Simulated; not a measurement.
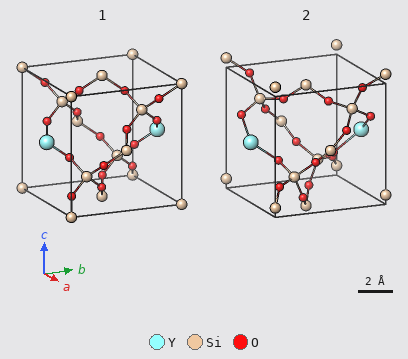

Two geometries of a defect cell of composition YSi₇O₁₆, drawn at one scale. One is the start of a relaxation, the other its converged end. A ball-and-stick model of the cell of the calculation, seen slightly off an axis.

Level of theory: DFT PBE, scalar-relativistic, plane waves, PAW. Settings: plane-wave cutoff 420 eV; k-point mesh 2 × 2 × 2; occupations gaussian; smearing width 0.02 eV; mesh shifted by (0.5, 0.5, 0.5); collinear spin; atoms relaxed in a fixed cell; force threshold 0.03 eV/Å; at most 40 steps.

Which of the two is the end point?

Answer. Structure 2 is the relaxed one. The largest moves, 1.04 Å, are those of O atoms. Largest moves by element: O 1.04 Å, Si 0.57 Å. Y stays in place. The cell stays as it was. Some distances before and after: O–Y 1.626 → 2.117 Å, O–Si 1.626 → 1.651 Å, O–Si 1.626 → 1.605 Å. Among the angles between lasting bonds that change: Y–O–Si 146.8° → 122.4°, Si–O–Si 146.8° → 153.8°, O–Si–O 111.0° → 105.3°. After 10 geometry steps the energy has fallen by 15.217 eV per cell of the calculation. The largest force component goes from 16 to 0.021 eV/Å. Cost: 20 s on 8 threads of Arm Neoverse V2, on a shared host, peak memory 0.72 GiB.

Limits of the set-up: the periodic images lie only 7.1 Å apart, so the values are limited by the cell's size.
